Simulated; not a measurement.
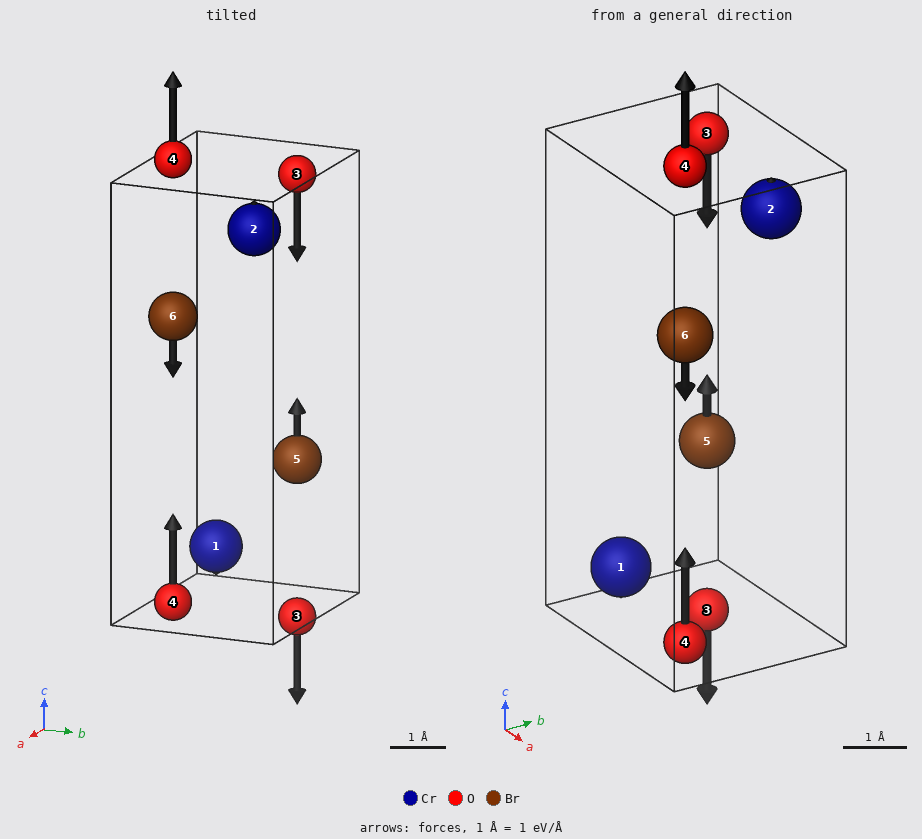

Crystal structure, spheres-only style, seen slightly off an axis and from a general direction. The simulation cell is drawn as a box. The arrows are the computed forces on the atoms.

System: CrBrO. Setup: DFT, PAW plane waves, PBE+U; E_cut = 420 eV, k-points on a 5×6×3 grid, Fermi-Dirac smearing of 0.035 eV, U_eff = 5.23 eV on Cr d, collinear spins.

> Is this an equilibrium geometry?

No. The atoms still feel forces of up to about 1.4 eV/Å, far above a usual threshold of 0.01 to 0.03 eV/Å.

> Find the atom with the largest force.

O3 and O4, about 1.4 eV/Å.

The picture shows a structure as deposited in the Crystallography Open Database, scaled to 101.3 % of the listed volume; the geometry isn't optimised. It went into a calculation with the program.

Timing: the run behind this (6 atoms in its input) took 72 s (wall time) on one thread (processor not recorded). The program was a development build.
